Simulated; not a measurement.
**Run report: Yb3Si5, band-structure calculation (part 2 of 2)**

Continued. System: Yb3Si5 (slab, 16 atoms in the cell). Method: DFT PBE, scalar-relativistic, plane waves, PAW, no spin polarisation; cutoff 420 eV, 8×6×1 k-mesh, Gaussian smearing of 0.1 eV. The structure derives from a Materials Project entry. It belongs to a series of runs on one base structure; here: bands of the relaxed slab.

Geometry of the input (Å; fractional positions):
```
4.1874  0.0000  0.0000
0.0000  6.5496  0.0000
0.0000  0.0000  24.7583
Yb 0.0000  0.6710  0.3099
Si 0.5000  0.0033  0.3109
Si 0.5000  0.3695  0.3420
Si 0.5000  0.7810  0.3886
Yb 0.0000  0.1244  0.3877
Si 0.5000  0.3648  0.4430
Si 0.5000  0.0057  0.4654
Yb 0.0000  0.6803  0.4682
Yb 0.0000  0.1803  0.5318
Si 0.5000  0.5057  0.5346
Si 0.5000  0.8648  0.5570
Si 0.5000  0.2810  0.6114
Yb 0.0000  0.6244  0.6123
Si 0.5000  0.8695  0.6580
Si 0.5000  0.5033  0.6891
Yb 0.0000  0.1710  0.6901
```

### Output, continued
```
  k-point 0: bands = ["-47.6761", "-47.6761", "-47.4321", "-47.4243", "-47.3473", "-47.3470", "-20.1454", "-20.1442", "-20.0014", "-20.0014", "-19.9809", "-19.9801", "-19.8693", "-19.8156", "-19.7800", "-19.7701", "-19.7672", "-19.7089", "-19.7047", "-19.6944", "-19.6112", "-19.6036", "-19.5636", "-19.5603", "-7.5073", "-6.5579", "-5.3432", "-4.5855", "-4.1241", "-3.8287", "-3.3476", "-2.5673", "-2.4990", "-1.4267", "-0.8708", "-0.7551", "0.6033", "0.7573", "1.0805", "1.6970", "1.7029", "2.1150", "2.2565", "2.3100", "2.6743", "2.7193", "2.8256", "2.9648", "3.0630", "3.1364", "3.1727", "3.1843", "3.1898", "3.1939", "3.2174", "3.2554", "3.2691", "3.2848", "3.2917", "3.3013", "3.3014", "3.3276", "3.3336", "3.3438", "3.3556", "3.3568", "3.3588", "3.3644", "3.3648", "3.3709", "3.3738", "3.3780", "3.3791", "3.3971", "3.4106", "3.4146", "3.4149", "3.4240", "3.4305", "3.4347", "3.4457", "3.4569", "3.4621", "3.4627", "3.4638", "3.4705", "3.5113", "3.5141", "3.5591", "3.5744", "3.5917", "4.0200", "4.0611", "4.2924", "4.3300", "4.4804", "5.0468", "5.1152", "5.2774", "5.3633", "5.6199", "6.0077", "6.3333", "6.3725", "6.4677", "6.5327", "6.7058", "6.8730", "6.9235", "7.1580", "7.1813", "7.2644", "7.2826", "7.5164", "7.8327", "7.9502", "8.0379", "8.1423", "8.1930", "8.4612", "8.4665", "8.7461", "8.7817", "8.9363", "9.0192", "9.0303", "9.1758", "9.5295", "9.6753", "9.7287", "9.7865", "9.7904", "9.9164", "9.9896", "10.0439", "10.2432", "10.2636", "10.2883", "10.3589", "10.5062", "10.6207", "10.7532", "10.7791", "10.8692", "10.8908", "11.1446", "11.1973", "11.3090", "11.4547", "11.7394", "11.8713", "12.0651", "12.1117", "12.1930", "12.4102", "12.5566", "12.6887", "12.7066", "12.9437", "13.0188"]
  k-point 1: bands = ["-47.6761", "-47.6761", "-47.4316", "-47.4248", "-47.3473", "-47.3470", "-20.1458", "-20.1448", "-20.0013", "-20.0013", "-19.9798", "-19.9792", "-19.8653", "-19.8131", "-19.7832", "-19.7823", "-19.7605", "-19.7089", "-19.7052", "-19.6839", "-19.6111", "-19.6073", "-19.5675", "-19.5627", "-7.4082", "-6.4770", "-5.2648", "-5.1386", "-4.2691", "-3.9727", "-3.1026", "-2.5209", "-2.2440", "-1.5383", "-0.7963", "-0.2764", "0.5893", "1.0525", "1.0751", "1.6796", "1.6820", "1.9219", "2.1847", "2.2527", "2.5628", "2.7102", "2.7958", "2.8828", "3.1187", "3.1299", "3.1526", "3.1545", "3.1866", "3.2001", "3.2182", "3.2593", "3.2629", "3.2859", "3.2934", "3.3009", "3.3090", "3.3228", "3.3388", "3.3418", "3.3516", "3.3543", "3.3563", "3.3614", "3.3717", "3.3755", "3.3779", "3.3819", "3.3824", "3.3948", "3.4058", "3.4107", "3.4151", "3.4163", "3.4267", "3.4358", "3.4403", "3.4503", "3.4572", "3.4611", "3.4618", "3.4868", "3.4960", "3.5359", "3.5468", "3.5861", "3.5895", "3.9433", "4.1089", "4.2785", "4.4594", "4.7317", "4.7461", "5.0031", "5.4563", "5.4634", "5.4794", "5.7820", "5.8735", "6.0086", "6.3916", "6.5918", "6.8739", "7.0397", "7.1528", "7.3120", "7.3453", "7.3593", "7.5633", "7.6123", "7.7701", "7.7742", "7.9307", "8.1522", "8.1903", "8.2200", "8.3307", "8.5556", "8.7386", "8.9048", "8.9500", "8.9813", "9.1342", "9.2322", "9.3767", "9.5714", "9.6065", "9.7409", "9.8113", "9.8923", "9.9536", "10.0810", "10.2539", "10.3963", "10.4302", "10.5927", "10.6506", "10.7413", "10.9744", "10.9966", "11.0596", "11.1239", "11.1390", "11.2699", "11.7950", "11.9881", "12.0848", "12.1784", "12.2125", "12.2897", "12.4085", "12.4178", "12.7000", "12.9617", "13.1543", "13.2313"]
  k-point 2: bands = ["-47.6761", "-47.6761", "-47.4301", "-47.4262", "-47.3473", "-47.3471", "-20.1467", "-20.1460", "-20.0012", "-20.0011", "-19.9782", "-19.9776", "-19.8522", "-19.8100", "-19.8064", "-19.7885", "-19.7361", "-19.7086", "-19.7064", "-19.6801", "-19.6125", "-19.6124", "-19.5761", "-19.5646", "-7.1180", "-6.3258", "-5.7622", "-5.1675", "-4.7989", "-4.1010", "-3.1887", "-2.4342", "-1.7045", "-1.3698", "-0.1306", "0.0710", "0.6887", "1.1096", "1.3505", "1.6409", "1.6431", "1.8717", "2.0958", "2.1454", "2.2659", "2.4118", "2.7210", "2.7432", "3.0113", "3.1436", "3.1474", "3.1830", "3.2048", "3.2121", "3.2198", "3.2272", "3.2468", "3.2792", "3.2971", "3.2972", "3.3004", "3.3091", "3.3373", "3.3394", "3.3464", "3.3498", "3.3569", "3.3575", "3.3753", "3.3756", "3.3777", "3.3835", "3.3902", "3.3903", "3.3976", "3.4078", "3.4091", "3.4171", "3.4229", "3.4270", "3.4350", "3.4446", "3.4512", "3.4593", "3.4598", "3.4603", "3.4936", "3.4978", "3.5101", "3.5464", "3.6637", "3.8872", "3.9164", "4.2323", "4.5412", "4.6043", "4.8246", "5.0000", "5.3045", "5.4606", "5.7964", "5.8712", "5.8813", "6.0633", "6.4424", "6.5162", "6.9284", "7.0205", "7.0776", "7.1373", "7.3207", "7.4254", "7.5137", "7.5304", "7.7914", "7.8205", "8.0298", "8.1674", "8.2323", "8.2503", "8.3186", "8.3729", "8.4270", "8.4658", "8.5709", "8.6403", "8.9954", "9.1166", "9.2089", "9.2212", "9.2263", "9.5518", "9.5728", "9.6501", "9.7891", "9.9882", "10.1209", "10.1619", "10.2255", "10.5864", "10.8438", "10.8503", "11.0215", "11.0918", "11.3309", "11.4354", "11.5129", "11.8448", "11.9695", "12.0007", "12.3101", "12.3186", "12.4837", "12.7924", "12.8338", "12.8441", "13.1472", "13.1476", "13.3595", "13.4093"]
  k-point 19: bands = ["-47.6751", "-47.6751", "-47.4270", "-47.4270", "-47.3461", "-47.3461", "-20.1380", "-20.1380", "-20.0688", "-20.0688", "-19.9673", "-19.9673", "-19.8848", "-19.8848", "-19.8153", "-19.8153", "-19.7985", "-19.7985", "-19.6927", "-19.6927", "-19.6025", "-19.6025", "-19.5620", "-19.5620", "-6.0116", "-6.0116", "-5.1737", "-5.1737", "-4.4199", "-4.4199", "-2.2242", "-2.2242", "-0.6925", "-0.6925", "-0.5594", "-0.5594", "0.3503", "0.3503", "0.4279", "0.4279", "1.0586", "1.0586", "1.4048", "1.4048", "1.9416", "1.9416", "2.4145", "2.4145", "2.4624", "2.4624", "2.9205", "2.9205", "3.1793", "3.1793", "3.2432", "3.2432", "3.2829", "3.2829", "3.3048", "3.3048", "3.3068", "3.3068", "3.3246", "3.3246", "3.3420", "3.3420", "3.3476", "3.3476", "3.3526", "3.3526", "3.3694", "3.3694", "3.3800", "3.3800", "3.3919", "3.3919", "3.3997", "3.3997", "3.4015", "3.4015", "3.4066", "3.4066", "3.4174", "3.4174", "3.4344", "3.4344", "3.4500", "3.4500", "3.4604", "3.4604", "3.4813", "3.4813", "3.5813", "3.5813", "4.1191", "4.1191", "5.2566", "5.2566", "5.2835", "5.2835", "6.5321", "6.5321", "6.6458", "6.6458", "6.6761", "6.6761", "7.0036", "7.0036", "7.6321", "7.6321", "7.9705", "7.9705", "8.1262", "8.1262", "8.5267", "8.5267", "8.6446", "8.6446", "9.1219", "9.1219", "9.3004", "9.3004", "9.5067", "9.5067", "9.6286", "9.6286", "9.7100", "9.7100", "9.9258", "9.9258", "10.1383", "10.1383", "10.2331", "10.2331", "10.4622", "10.4622", "10.7915", "10.7915", "10.9213", "10.9214", "11.0231", "11.0231", "11.0919", "11.0919", "11.2637", "11.2637", "11.4056", "11.4056", "11.6879", "11.6880", "11.9743", "11.9743", "12.1515", "12.1515", "12.1662", "12.1662", "12.4841", "12.4841", "12.7876", "12.7876"]
--- Löwdin populations: 16 sites ---
  site symbol       q [e]
     0     Yb     23.7277
     1     Si      4.0211
     2     Si      3.9785
     3     Si      3.8772
     4     Yb     24.2656
     5     Si      3.7969
     6     Si      3.8229
     7     Yb     24.2029
     8     Yb     24.2029
     9     Si      3.8229
    10     Si      3.7969
    11     Si      3.8772
    12     Yb     24.2656
    13     Si      3.9785
    14     Si      4.0211
    15     Yb     23.7277
  spilling = 0.003338 (of n_electrons = 184.000000)
--- Occupation matrices: 6 shells (Löwdin-built; ε = 2.00e-2, provisional) ---
  Yb0 f_4F: site group Cs (m)
  Yb0 f_4F -      Tr n = 6.8794  λ = 0.962 0.978 0.980 0.988 0.988 0.991 0.993  [7× z3 0.14 A'(0.57)]
  Yb4 f_4F: site group Cs (m)
  Yb4 f_4F -      Tr n = 6.8257  λ = 0.959 0.967 0.970 0.976 0.982 0.985 0.988  [7× z3 0.14 A'(0.57)]
  Yb7 f_4F: site group Cs (m)
  Yb7 f_4F -      Tr n = 6.8433  λ = 0.960 0.971 0.973 0.983 0.983 0.985 0.989  [7× z3 0.14 A'(0.57)]
  Yb8 f_4F: site group Cs (m)
  Yb8 f_4F -      Tr n = 6.8433  λ = 0.960 0.971 0.973 0.983 0.983 0.985 0.989  [7× z3 0.14 A'(0.57)]
  Yb12 f_4F: site group Cs (m)
  Yb12 f_4F -      Tr n = 6.8257  λ = 0.959 0.967 0.970 0.976 0.982 0.985 0.988  [7× z3 0.14 A'(0.57)]
  Yb15 f_4F: site group Cs (m)
  Yb15 f_4F -      Tr n = 6.8794  λ = 0.962 0.978 0.980 0.988 0.988 0.991 0.993  [7× z3 0.14 A'(0.57)]
  Tr n, λ and their labels are of the run-group-symmetrised matrices; stabiliser: 8 of 8 elements of G0×{1,Θ} (closed), max defect 2.0e-7 at τ = 4.2e-3
```

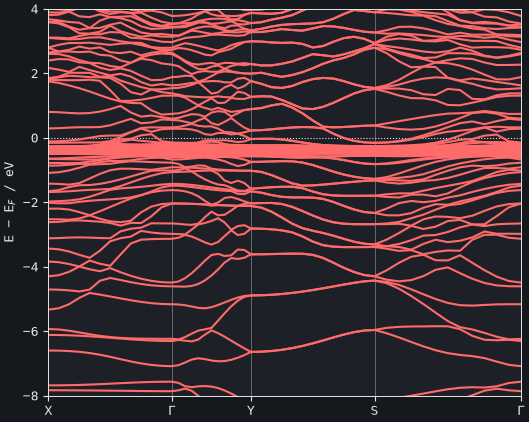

**Figure 1.** Band structure along X–Γ–Y–S–Γ, with energies from the Fermi level. Bands cross the Fermi level: a metal at this level of theory.

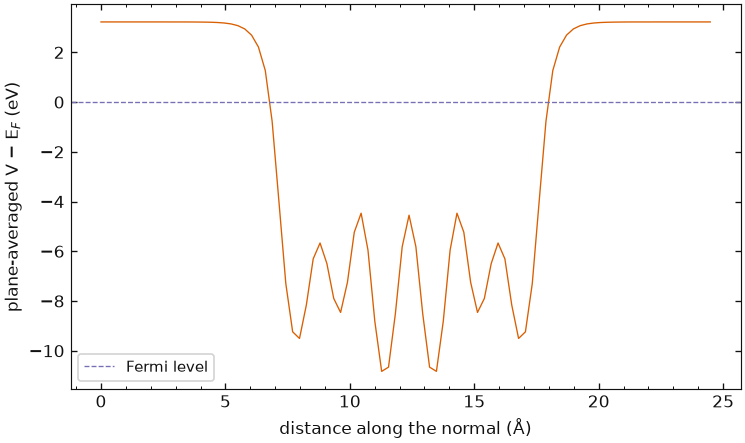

**Figure 2.** Plane average of the electrostatic potential energy of an electron across the cell, from the Fermi level. The vacuum level lies 3.22 eV above the Fermi level.

### Results in brief

```csv
quantity,value
outcome,converged
electrons treated,184
free energy,−89132.9651 eV
"work function, top face",3.22 eV
"work function, bottom face",3.22 eV
Fermi energy,3.739 eV
gap on the k-point mesh,none (metallic)
work function (upper face),3.22 eV
largest force (length of the vector),0.015 eV/Å
hardware,"4 threads of AMD EPYC (Zen 5), 16 GiB of memory available, shared host"
wall time,2.1 min (CPU time 8.3 min)
peak memory,4.8 GiB
```
